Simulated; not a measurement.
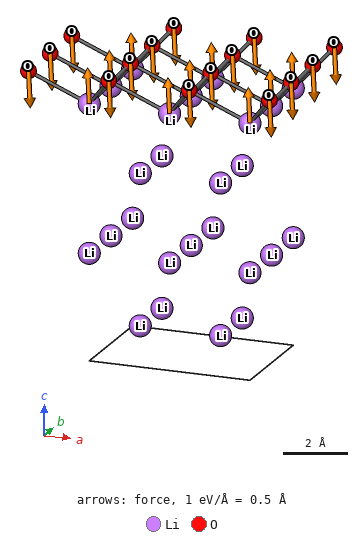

Starting geometry of a slab of composition Li4O (cut from the Im-3m phase) with the computed forces as orange arrows. Style: ball-and-stick. Shown: the 2 × 2 repeat of the cell, outlined in the plane, without the vacuum, slightly off an axis.

Case: O put at a hollow Li-Li-Li site. The slab is the (1 1 0) face of Li with O on it. 2 atoms are held fixed.

The calculation used DFT r2SCAN, scalar-relativistic, plane waves, PAW.

Input file:
```yaml
crystal:
  lattice:
    - [3.0112508063, 0.0, 0.0]
    - [-1.0037502688, 2.8390344867, 0.0]
    - [0.0, 0.0, 26.376027963]
  atoms:
    - { symbol: Li, position: [0.5, 0.5, 0.3222623214] }
    - { symbol: Li, position: [0.0, 0.0, 0.4154786309] }
    - { symbol: Li, position: [0.5, 0.5, 0.508096139] }
    - { symbol: Li, position: [0.0, 0.0, 0.5976326413] }
    - { symbol: O, position: [0.3333333333, 0.6666666667, 0.6370623841] }
basis:
  ecutwfc: 500
kpoints:
  mp_grid: { grid: [10, 10, 1] }
hamiltonian:
  xc: r2scan
scf:
  occupations: { method: gaussian, width: 0.1 }
output:
  forces: true
  eigenvalues: true
relax:
  adjacent_minimum: "off"
  f_tol: 0.03
  max_steps: 70
  constraints: [{ sites: [0, 1] }]
efield:
  axis: 3
  dipole_correction: true
  ramp_width: 0.04
```

Run as
```bash
dft run input.yaml --threads 1 --pin off --max-ram 2560MiB --backend cpu --events-out ev --progress --plain --runs-dir out
```

Question: Is this structure relaxed? If not, where do the atoms go?

Answer: It isn't relaxed: the largest force vector, on O5, is 2.40 eV/Å. The final displacements follow the starting forces only in part (cosine between the two patterns 0.41). After 17 geometry steps the energy has fallen by 5.104 eV per cell of the calculation. Largest force component left free by the constraints: 2.4 eV/Å at the start, 0.026 eV/Å at the end. O5 moves most: 2.72 Å at 18° to the normal (−c side). By element the largest moves are O 2.72 Å, Li 1.23 Å. The lattice vectors keep their values. Near-neighbour distances that change, for instance: Li3–O5 4.157 → 2.042 Å, Li3–O5 (another image) 3.499 → 1.793 Å, Li3–Li4 3.409 → 2.114 Å, Li3–Li4 (another image) 2.933 → 2.371 Å. New near contacts form: Li3–O5 (3.50 → 1.79 Å), Li3–O5 (4.16 → 2.04 Å). Bond angles that change, for instance: O5–Li4–O5 105.4° → 118.1°, Li4–O5–Li4 105.4° → 118.1°, Li4–O5–Li4 93.5° → 104.1°. The run took 5.7 min on 1 thread of Intel(R) Xeon(R) Platinum 8488C (Sapphire Rapids), on a shared host, peak memory 0.93 GiB.

Limits of the set-up: the periodic images lie only 3.0 Å apart, so the values are limited by the cell's size.
